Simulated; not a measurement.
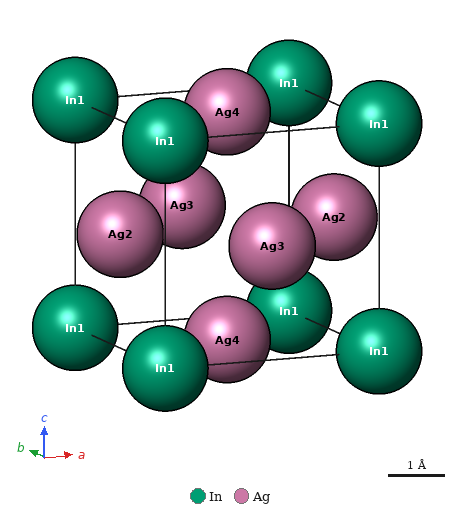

The starting point is a symmetric starting cell of InAg3. The picture is a spheres-only view of the cell of the calculation, seen slightly off an axis.

The calculation used DFT r2SCAN, scalar-relativistic, plane waves, PAW. Set-up: plane-wave cutoff 500 eV; k-point mesh 10 × 10 × 10; occupations gaussian; smearing width 0.1 eV; no spin polarisation.

Now this is done to it. All lengths are scaled by +4.6 % (volume +14.5 %), the atoms keeping their fractional coordinates. No relaxation follows. The starting cell wasn't computed here and needn't be at equilibrium, so the pressure needn't be due to the change alone.

Input
```yaml
crystal:
  lattice:
    - [4.33566, 0.0, 0.0]
    - [0.0, 4.33566, 0.0]
    - [0.0, 0.0, 4.33566]
  atoms:
    - { symbol: In, position: [0.0, 0.0, 0.0] }
    - { symbol: Ag, position: [0.0, 0.5, 0.5] }
    - { symbol: Ag, position: [0.5, 0.0, 0.5] }
    - { symbol: Ag, position: [0.5, 0.5, 0.0] }
basis:
  ecutwfc: 500
kpoints:
  mp_grid: { grid: [10, 10, 10] }
hamiltonian:
  xc: r2scan
scf:
  occupations: { method: gaussian, width: 0.1 }
output:
  forces: true
  stress: true
  eigenvalues: true
```

### What is the effect?

Near-neighbour distances before and after: Ag–Ag 2.930 → 3.066 Å, Ag–In 2.930 → 3.066 Å. The space group stays Pm-3m (No. 221). The pressure is −7.1 GPa (not all of it need come from the change, since the unchanged cell can be under pressure at this level too). All forces vanish by symmetry.

Drawn alike, the variant:

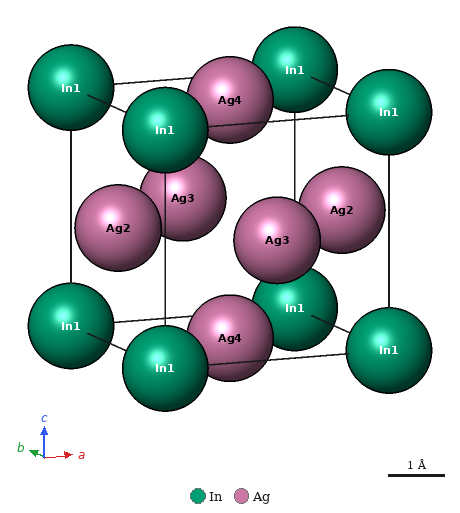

Time and hardware: the r2SCAN single point behind this (4 atoms in its input) took 24 s on one thread (processor not recorded). The program was a development build.
